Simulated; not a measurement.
Run report: TaF5, field-gradient calculation (part 2 of 2)

TaF5 (C2/m, 24 atoms in the cell); DFT, r2SCAN, plane-wave PAW, default files, scalar-relativistic, no spin polarisation; cutoff 500 eV, 3×3×5 k-mesh, Fermi–Dirac smearing of 0.01 eV. The structure derives from an entry of the Crystallography Open Database. It belongs to a series of runs on one base structure; here: functional r2SCAN.

Geometry of the input (Å; fractional positions):
```
4.7731  -7.1839  0.0000
4.7731  7.1839  0.0000
-0.6189  0.0000  4.9791
Ta 0.2589  0.2589  0.2436
Ta 0.7411  0.7411  0.7564
Ta 0.7976  0.2024  0.5000
Ta 0.2024  0.7976  0.5000
F  0.3372  0.3372  0.6060
F  0.6628  0.6628  0.3940
F  0.1299  0.1299  0.9360
F  0.8701  0.8701  0.0640
F  0.8345  0.4073  0.3720
F  0.5927  0.1655  0.6280
F  0.1655  0.5927  0.6280
F  0.4073  0.8345  0.3720
F  0.0265  0.2155  0.3761
F  0.7845  0.9735  0.6239
F  0.9735  0.7845  0.6239
F  0.2155  0.0265  0.3761
F  0.2681  0.4591  0.1480
F  0.5409  0.7319  0.8520
F  0.7319  0.5409  0.8520
F  0.4591  0.2681  0.1480
F  0.9254  0.2942  0.8280
F  0.7058  0.0746  0.1720
F  0.0746  0.7058  0.1720
F  0.2942  0.9254  0.8280
```

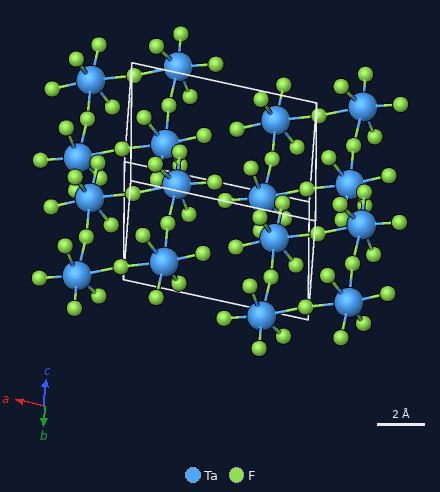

**Figure 1.** The structure (ball-and-stick view of the cell of the calculation, seen at an oblique angle).

## Output, continued
```
            electrostatic potential = -736.325751 V   contact ρ = 3121.761792 e/Å³
  atom  24  F  V_zz =    +3.707241   η = 0.2244   by run symmetry: allowed
            electrostatic potential = -736.325751 V   contact ρ = 3121.761792 e/Å³
--- Band table (eV; the first three rows and the last of 16) ---
  k-point 0: bands = ["-67.8355", "-67.8355", "-67.6466", "-67.6466", "-33.9094", "-33.8991", "-33.8923", "-33.8759", "-33.8552", "-33.8550", "-33.8518", "-33.8381", "-33.7879", "-33.7837", "-33.6617", "-33.6604", "-22.1290", "-22.0054", "-21.9750", "-21.8824", "-21.2230", "-21.1569", "-21.1563", "-21.1405", "-21.0995", "-21.0656", "-21.0146", "-20.9663", "-20.9562", "-20.9344", "-20.9311", "-20.8677", "-20.0749", "-20.0648", "-20.0024", "-19.9117", "-4.4753", "-4.4352", "-4.4041", "-4.3973", "-3.3884", "-3.2224", "-3.1788", "-3.1451", "-2.9788", "-2.9479", "-2.8437", "-2.7951", "-2.6957", "-2.6901", "-2.6892", "-2.6459", "-2.4225", "-2.3824", "-2.3735", "-2.3140", "-2.2843", "-2.1310", "-2.1248", "-2.1120", "-1.6759", "-1.6715", "-1.6429", "-1.6212", "-1.5675", "-1.4930", "-1.3893", "-1.3182", "-1.3063", "-1.2635", "-1.1761", "-1.1518", "-1.1253", "-1.0181", "-0.8691", "-0.8220", "-0.7972", "-0.7651", "-0.6612", "-0.6531", "-0.6465", "-0.6090", "-0.4865", "-0.4054", "-0.3931", "-0.3605", "-0.2356", "-0.2037", "-0.1913", "-0.1906", "-0.1840", "-0.1667", "-0.1521", "0.0044", "0.1083", "0.1354", "6.6850", "6.8483", "7.2204", "7.2737", "7.3274", "7.3395", "7.3629", "7.3790", "7.6123", "7.6780", "7.6785", "7.7017", "9.6047", "10.3993", "10.5072", "10.8034", "11.7027", "12.2741", "12.3834", "12.3956", "12.4979", "13.0100", "13.1404", "13.1413"]
  k-point 1: bands = ["-67.8355", "-67.8355", "-67.6466", "-67.6466", "-33.9094", "-33.8991", "-33.8921", "-33.8758", "-33.8558", "-33.8557", "-33.8519", "-33.8382", "-33.7881", "-33.7836", "-33.6626", "-33.6616", "-22.1155", "-22.0045", "-21.9699", "-21.8825", "-21.2270", "-21.1775", "-21.1363", "-21.1078", "-21.0968", "-21.0795", "-21.0021", "-20.9660", "-20.9272", "-20.9186", "-20.9140", "-20.8631", "-20.1109", "-20.0872", "-20.0207", "-19.9493", "-4.4895", "-4.4576", "-4.4326", "-4.3952", "-3.3457", "-3.1715", "-3.1329", "-3.0715", "-2.9875", "-2.9835", "-2.8958", "-2.8049", "-2.7957", "-2.7577", "-2.6058", "-2.5384", "-2.4593", "-2.4432", "-2.3352", "-2.2589", "-2.2477", "-2.1774", "-2.1524", "-2.1193", "-1.7466", "-1.6917", "-1.6456", "-1.6216", "-1.5549", "-1.5189", "-1.2997", "-1.2924", "-1.2783", "-1.2606", "-1.1683", "-1.1672", "-1.0947", "-0.9857", "-0.8505", "-0.8091", "-0.7391", "-0.7029", "-0.6892", "-0.6160", "-0.6001", "-0.5962", "-0.5433", "-0.4965", "-0.4241", "-0.3968", "-0.3529", "-0.3129", "-0.2896", "-0.1984", "-0.1702", "-0.1317", "-0.0490", "0.0028", "0.0920", "0.1606", "6.6881", "6.8515", "7.2130", "7.2557", "7.2995", "7.3186", "7.3315", "7.4022", "7.5932", "7.6424", "7.6491", "7.7121", "9.9250", "10.4217", "10.5249", "10.8489", "11.6332", "12.2052", "12.3429", "12.3710", "12.4953", "13.2868", "13.3379", "13.5099"]
  k-point 2: bands = ["-67.8355", "-67.8355", "-67.6466", "-67.6466", "-33.9094", "-33.8993", "-33.8918", "-33.8757", "-33.8569", "-33.8569", "-33.8520", "-33.8384", "-33.7885", "-33.7835", "-33.6641", "-33.6635", "-22.0939", "-22.0039", "-21.9619", "-21.8830", "-21.2274", "-21.1897", "-21.1356", "-21.1078", "-21.0685", "-21.0566", "-20.9696", "-20.9418", "-20.9155", "-20.9118", "-20.8645", "-20.8583", "-20.1657", "-20.1249", "-20.0520", "-20.0226", "-4.5131", "-4.4937", "-4.4639", "-4.4066", "-3.3321", "-3.2065", "-3.1789", "-3.0458", "-3.0369", "-2.9455", "-2.8178", "-2.7892", "-2.7829", "-2.6108", "-2.5688", "-2.5629", "-2.4215", "-2.4008", "-2.2692", "-2.2607", "-2.1987", "-2.1705", "-2.1667", "-1.9681", "-1.8429", "-1.7751", "-1.6653", "-1.6219", "-1.5728", "-1.5692", "-1.3857", "-1.3467", "-1.2711", "-1.2705", "-1.1891", "-1.1853", "-1.0792", "-0.9500", "-0.8973", "-0.7771", "-0.7560", "-0.7501", "-0.7020", "-0.6822", "-0.6169", "-0.6035", "-0.5456", "-0.5341", "-0.4039", "-0.3937", "-0.3631", "-0.2811", "-0.2604", "-0.1727", "-0.1612", "-0.0939", "-0.0462", "-0.0138", "0.0488", "0.1621", "6.6927", "6.8556", "7.1878", "7.2314", "7.2487", "7.2836", "7.3188", "7.4115", "7.5643", "7.5957", "7.6094", "7.7190", "10.4558", "10.4641", "10.5698", "10.8998", "11.6950", "12.2083", "12.3795", "12.3845", "12.6261", "13.1279", "13.6626", "13.7819"]
  k-point 15: bands = ["-67.8355", "-67.8355", "-67.6466", "-67.6466", "-33.9076", "-33.9009", "-33.8901", "-33.8749", "-33.8570", "-33.8569", "-33.8521", "-33.8403", "-33.7887", "-33.7841", "-33.6640", "-33.6635", "-22.0655", "-21.9965", "-21.9679", "-21.8886", "-21.2554", "-21.2059", "-21.1915", "-21.1232", "-21.0693", "-21.0494", "-20.9586", "-20.9177", "-20.8993", "-20.8881", "-20.8640", "-20.8499", "-20.1641", "-20.1275", "-20.0501", "-20.0223", "-4.5008", "-4.4718", "-4.4467", "-4.4007", "-3.3722", "-3.2254", "-3.1660", "-3.0933", "-3.0153", "-2.9472", "-2.8814", "-2.7946", "-2.7673", "-2.6779", "-2.6381", "-2.5517", "-2.4472", "-2.3186", "-2.2634", "-2.2578", "-2.1916", "-2.1461", "-2.0641", "-2.0260", "-1.7872", "-1.6918", "-1.6282", "-1.6109", "-1.5639", "-1.5378", "-1.4779", "-1.4013", "-1.3323", "-1.2369", "-1.2272", "-1.1712", "-1.0826", "-0.9246", "-0.8573", "-0.7731", "-0.7586", "-0.7259", "-0.7045", "-0.6621", "-0.6532", "-0.5854", "-0.5653", "-0.5256", "-0.4190", "-0.3963", "-0.3799", "-0.3103", "-0.2771", "-0.1644", "-0.1538", "-0.1123", "-0.0315", "-0.0098", "0.0508", "0.1673", "6.6306", "6.8947", "7.1640", "7.1881", "7.2299", "7.2561", "7.2791", "7.4563", "7.6114", "7.6613", "7.6679", "7.7173", "10.2898", "10.6022", "10.7027", "10.9779", "11.7790", "12.2290", "12.4269", "12.4868", "12.6826", "12.7608", "13.0391", "13.5053"]
--- Löwdin populations: 24 sites ---
  site symbol       q [e]
     0     Ta     10.7955
     1     Ta     10.7955
     2     Ta     10.7860
     3     Ta     10.7860
     4      F      7.4369
     5      F      7.4369
     6      F      7.4085
     7      F      7.4085
     8      F      7.3720
     9      F      7.3720
    10      F      7.3720
    11      F      7.3720
    12      F      7.4703
    13      F      7.4703
    14      F      7.4703
    15      F      7.4703
    16      F      7.3487
    17      F      7.3487
    18      F      7.3487
    19      F      7.3487
    20      F      7.4081
    21      F      7.4081
    22      F      7.4081
    23      F      7.4081
  spilling = 0.003904 (of n_electrons = 192.000000)
```

## File populations.tsv
```
# site	symbol	l	j	q
# orbitals = lowdin
# n_electrons = 192.000000
# spilling = 0.003904
0	Ta	0_5S	-	1.989143
0	Ta	0_6S	-	0.345373
0	Ta	1_5P	-	5.985758
0	Ta	2_5D	-	2.475261
1	Ta	0_5S	-	1.989143
1	Ta	0_6S	-	0.345373
1	Ta	1_5P	-	5.985758
1	Ta	2_5D	-	2.475261
2	Ta	0_5S	-	1.989499
2	Ta	0_6S	-	0.347997
2	Ta	1_5P	-	5.987387
2	Ta	2_5D	-	2.461110
3	Ta	0_5S	-	1.989499
3	Ta	0_6S	-	0.347997
3	Ta	1_5P	-	5.987387
3	Ta	2_5D	-	2.461110
4	F	0_2S	-	1.903851
4	F	1_2P	-	5.533064
5	F	0_2S	-	1.903851
5	F	1_2P	-	5.533064
6	F	0_2S	-	1.900966
6	F	1_2P	-	5.507504
7	F	0_2S	-	1.900966
7	F	1_2P	-	5.507504
8	F	0_2S	-	1.897950
8	F	1_2P	-	5.474082
9	F	0_2S	-	1.897950
9	F	1_2P	-	5.474082
10	F	0_2S	-	1.897950
10	F	1_2P	-	5.474082
11	F	0_2S	-	1.897950
11	F	1_2P	-	5.474082
12	F	0_2S	-	1.869092
12	F	1_2P	-	5.601214
13	F	0_2S	-	1.869092
13	F	1_2P	-	5.601214
14	F	0_2S	-	1.869092
14	F	1_2P	-	5.601214
15	F	0_2S	-	1.869092
15	F	1_2P	-	5.601214
16	F	0_2S	-	1.889873
16	F	1_2P	-	5.458858
17	F	0_2S	-	1.889873
17	F	1_2P	-	5.458858
18	F	0_2S	-	1.889873
18	F	1_2P	-	5.458858
19	F	0_2S	-	1.889873
19	F	1_2P	-	5.458858
20	F	0_2S	-	1.901531
20	F	1_2P	-	5.506575
21	F	0_2S	-	1.901531
21	F	1_2P	-	5.506575
22	F	0_2S	-	1.901531
22	F	1_2P	-	5.506575
23	F	0_2S	-	1.901531
23	F	1_2P	-	5.506575
```

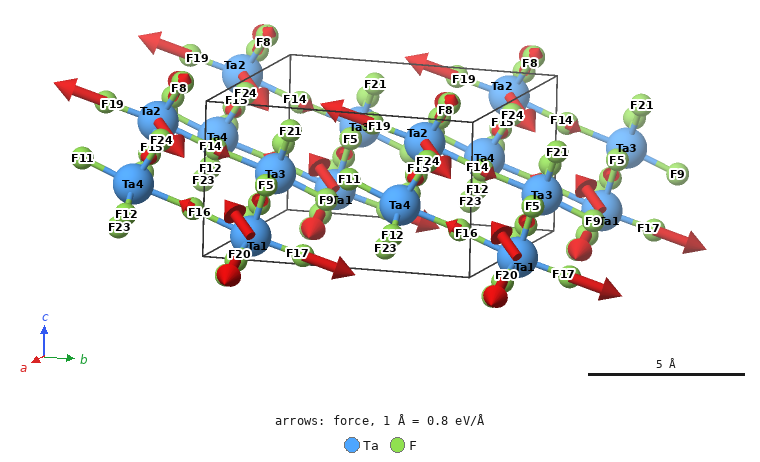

**Figure 2.** Forces on the atoms as red arrows (ball-and-stick view of the cell of the calculation, seen slightly off an axis; atoms are numbered from 1 in the order of the input). The largest act on F17, F18, F19, F20 (1.44 eV/Å); Ta1, Ta2 (1.38 eV/Å). The geometry is not a stationary point of this energy.

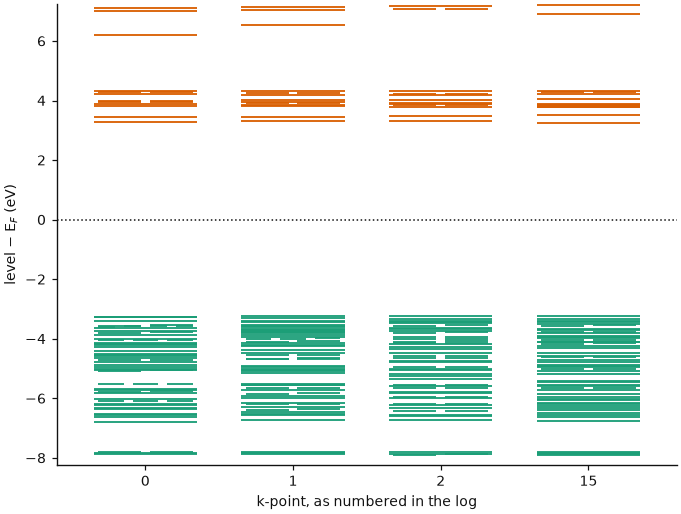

**Figure 3.** Kohn–Sham levels near the Fermi level (dotted) at the few k-points that the log prints; levels within 0.02 eV of each other stand side by side. Among these points the highest filled and lowest empty levels are 6.46 eV apart; the gap on the full mesh, 6.42 eV, has an edge at a point that isn't printed.

Cost: the run behind this (24 atoms in its input) took 35 s (wall time) on 4 threads of Arm Neoverse V2, with a peak memory of 2.2 GiB. Launch command: `dft run input.yaml --threads 4 --pin off --max-ram 8192MiB --backend cpu --events-out ev --progress --plain --runs-dir out`. The host was shared, so the time is rough. The program was a development build.
